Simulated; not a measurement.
MgO

Input file:

```
crystal:
  lattice:
    - [3.3152851939, 0.0, 0.0]
    - [-1.657642597, 2.8711211987, 0.0]
    - [0.0, 0.0, 10.2430960635]
  atoms:
    - { symbol: Mg, position: [0.2492681674, 0.6666666667, 0.0031594155] }
    - { symbol: Mg, position: [0.4173984993, 0.6666666667, 0.5031594155] }
    - { symbol: Mg, position: [0.6170906969, 0.3333333333, 0.2531594155] }
    - { symbol: Mg, position: [0.7162426364, 0.3333333333, 0.7531594155] }
    - { symbol: O, position: [0.2805435896, 0.6666666667, 0.1991405845] }
    - { symbol: O, position: [0.3861230771, 0.6666666667, 0.6991405845] }
    - { symbol: O, position: [0.7447392564, 0.3333333333, 0.4491405845] }
    - { symbol: O, position: [0.5885940769, 0.3333333333, 0.9491405845] }
basis:
  ecutwfc: 520.0
kpoints:
  mp_grid: { grid: [9, 9, 4] }
hamiltonian:
  xc: pbe
  pseudopotentials: { kind: paw, paw: { folder: soft_1 } }
scf:
  occupations: { method: gaussian, width: 0.05 }
output:
  forces: true
  stress: true
  eigenvalues: true
  write_density: true
  write_potential: true
  elf: true
  volumetric_format: npy
```

Run with:

```sh
dft run input.yaml --threads 2 --pin off --max-ram 4096MiB --backend cpu --events-out ev --progress --plain --runs-dir out
```

Below, planes, directions and counts refer to the conventional cell (a = 5.74 Å, b = 3.32 Å, c = 10.24 Å, α = 90.00°, β = 90.00°, γ = 90.00°).

Space group Cc; a point of a scan over the structure, not its minimum; a cell that goes back to a database of computed crystals (as listed there, or changed since), not necessarily the ambient phase; not relaxed (largest force 0.5 eV/Å); PAW files of the earlier set (soft_1).

The calculation used an electronic-structure code, DFT PBE, scalar-relativistic, plane waves, PAW.

The density is the valence pseudo-density of a PAW calculation; it isn't the true density close to the nuclei.

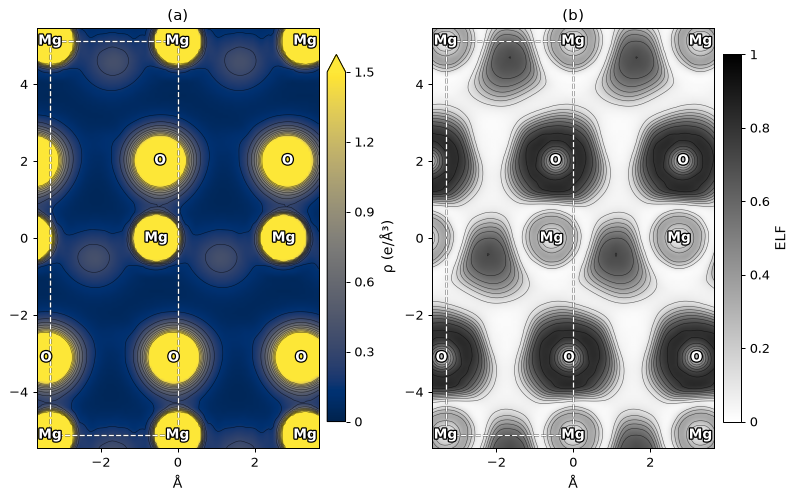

Figure 1. (a) valence charge density (pseudo); (b) ELF on the (100) plane of the conventional cell.

Question: Read the bonding off the picture.

Answer:
- Atoms in the plane: Mg and O.
- Between the atoms the lowest density in this plane is 0.04 e/Å³.

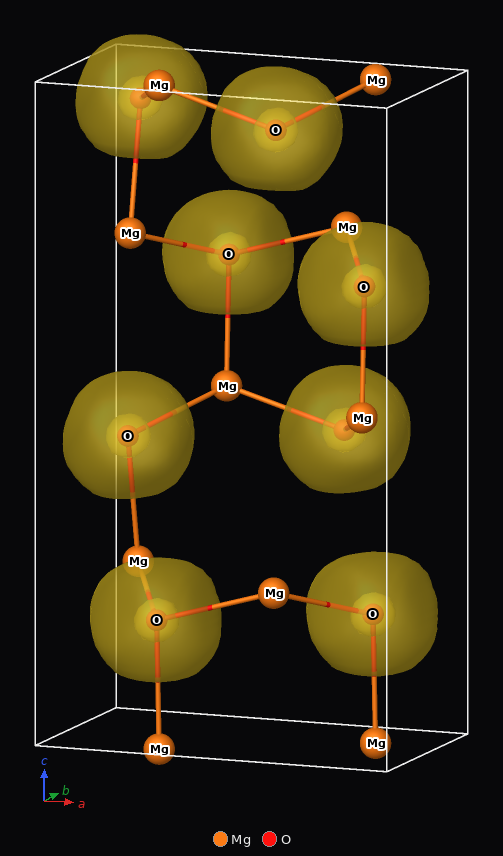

Figure 2. Isosurface of the electron localisation function at 0.65 (yellow), seen slightly off an axis. Only the valence region is drawn (cores and ρ < 0.01 e/Å³ removed). Sticks mark near contacts.

Question: Describe the localisation domains.

Answer: The ELF exceeds this value in eight regions wrapped around O (the valence shell of each), counted in one cell of 16 atoms. Any copies at cell faces, edges or corners count once. Along the contacts the grid gives the following. Mg–O (1.98 Å): the ELF peaks at about 0.85 in the valence shell of O, 0.7 Å from its nucleus, and is about 0.35 at the midpoint (a closed-shell, largely ionic contact). Mg–O (2.05 Å): the ELF peaks at about 0.85 in the valence shell of O, 0.7 Å from its nucleus, and is about 0.40 at the midpoint: an ionic contact with no shared pair.

Question: Metal or insulator at this level of theory?

Answer: It is gapped, with a Kohn–Sham gap of 3.2 eV on the k-point mesh, an upper bound to the gap of this method.

Time and hardware: the PBE single point behind this (8 atoms in its input) needed 54 s (wall time) on 2 threads of Arm Neoverse N1, with a peak memory of 0.58 GiB. The host was shared with other jobs. The program was a development build.
